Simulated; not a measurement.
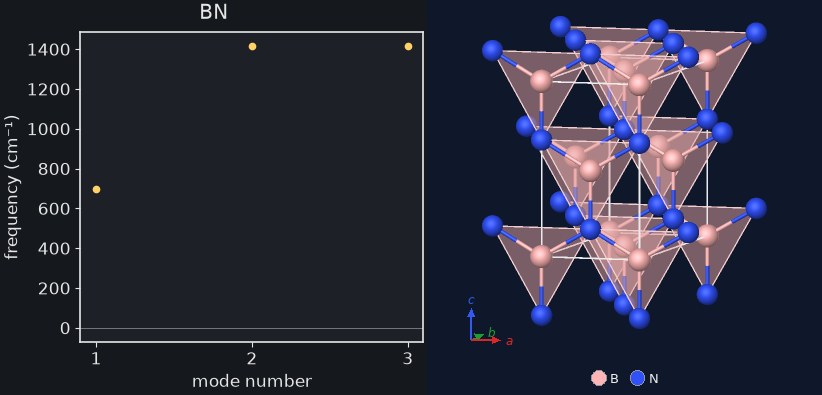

The plot gives the computed zone-centre optical phonon frequencies (the three acoustic modes are left out) for BN, space group Fmm2 (No. 42). The conventional cell is drawn beside the plot.

The given structure:
```xyz
2
Lattice="0.0000 2.7971 2.1399 1.2431 0.0000 2.1399 1.2431 2.7971 0.0000" Properties=species:S:1:pos:R:3 pbc="T T T"
B     1.2431    2.7971    0.0017
N     1.2431    2.7971    2.8516
```

Computed with an electronic-structure code: harmonic phonon frequencies at the zone centre with atoms at rest in the given cell, without the long-range term of polar modes, the three translations left out, imaginary frequencies are negative; plane waves with PAW datasets, Γ-centred k mesh. Level: PBE with D3(BJ), no spin polarisation.

```csv
setting,value
wave cutoff,420 eV
k mesh,12×12×12
occupations,fixed
pressure,14 GPa
phonon method,linear response
```

This calculation gives: highest mode 1415.9 cm⁻¹ and lowest optical mode 695.2 cm⁻¹.

Now the cell is compressed by 5.3 % in volume, to 7.05 Å³/atom, with shape and atoms relaxed (pressure 22 GPa against 14). How do these quantities change?

The highest mode rises from 1415.9 to 1442.7 cm⁻¹ (+1.9 %) and the lowest optical mode falls from 695.2 to 667.2 cm⁻¹ (−4.0 %). The shift of the highest mode amounts to a Grüneisen parameter of 0.35.

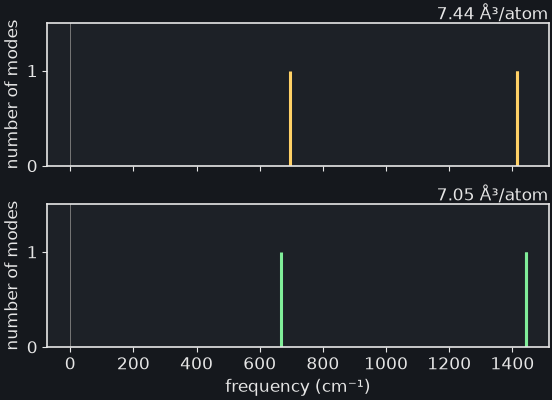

The two results together.

Run times: of two timed runs behind this (PBE+D3(BJ) phonon), the shorter took 57 s of wall time and the longer 62 s, on one thread (processor not recorded). The program was a development build.
